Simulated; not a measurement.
Start from this file.

```
In Pt
1.0
     6.43633    0.00000    0.00000
     0.00000    6.43633    0.00000
     0.00000    0.00000    6.43633
In Pt
8 4
Direct
  0.25000 0.75000 0.75000
  0.25000 0.25000 0.75000
  0.25000 0.25000 0.25000
  0.25000 0.75000 0.25000
  0.75000 0.75000 0.25000
  0.75000 0.25000 0.25000
  0.75000 0.25000 0.75000
  0.75000 0.75000 0.75000
  0.00000 0.00000 0.00000
  0.00000 0.50000 0.50000
  0.50000 0.00000 0.50000
  0.50000 0.50000 0.00000
```

What does this file describe?

Answer. The solid is In2Pt. Its lattice is face-centred cubic, its space group Fm-3m (No. 225). This arrangement goes by the name fluorite (CaF₂ type). The cell has 12 atoms, namely 8 In, 4 Pt. Each In atom has four Pt in a tetrahedral arrangement at 2.79 Å around it. Around each Pt lie eight In in a cubic arrangement at 2.79 Å. The bonds build a three-dimensional framework.

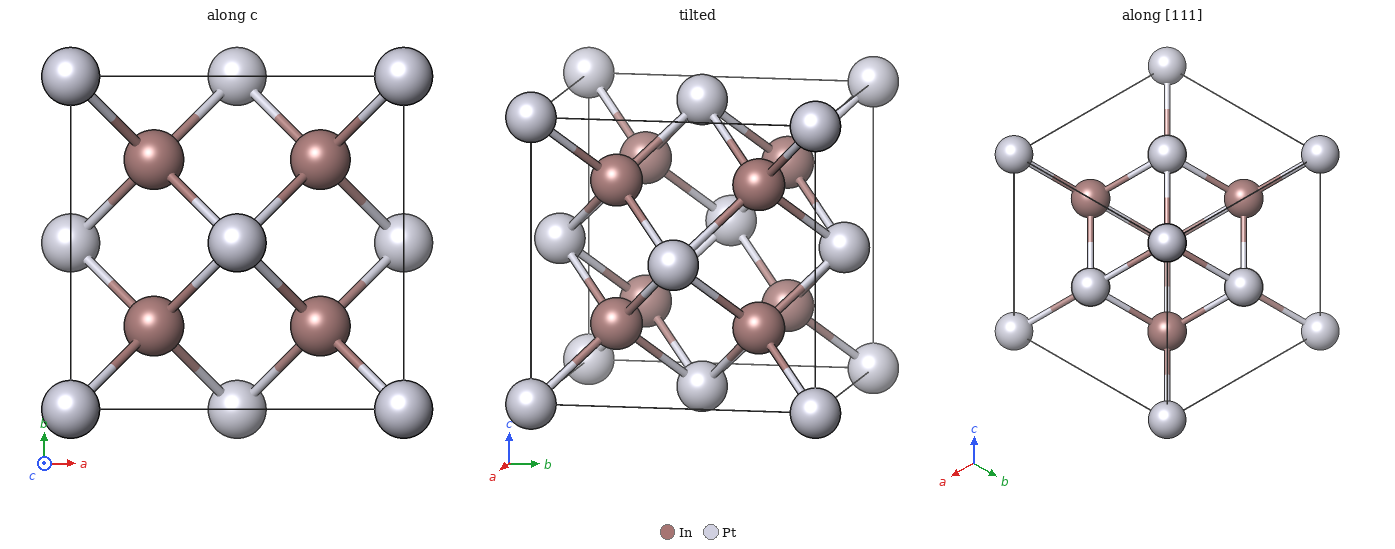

Structure drawing (ball-and-stick), viewed along the c axis, slightly off an axis and along [111]. The lines enclose the conventional unit cell; boundary atoms appear with their images. Colours: indium brown, platinum light grey.

Origin of the cell: a structure as deposited in the Crystallography Open Database, with elements exchanged, so it need not be a known form of the compound. The cell was then strained or its atoms displaced on purpose. An electronic-structure calculation with the program was run on it.

Run time: the PBE single point behind this (3 atoms in its input) took 11 s on one thread (processor not recorded). Command: `dft run input.yaml --threads 1 --pin off --max-ram 1331MiB --backend cpu --events-out ev --progress --plain --runs-dir out`. The program was a development build.
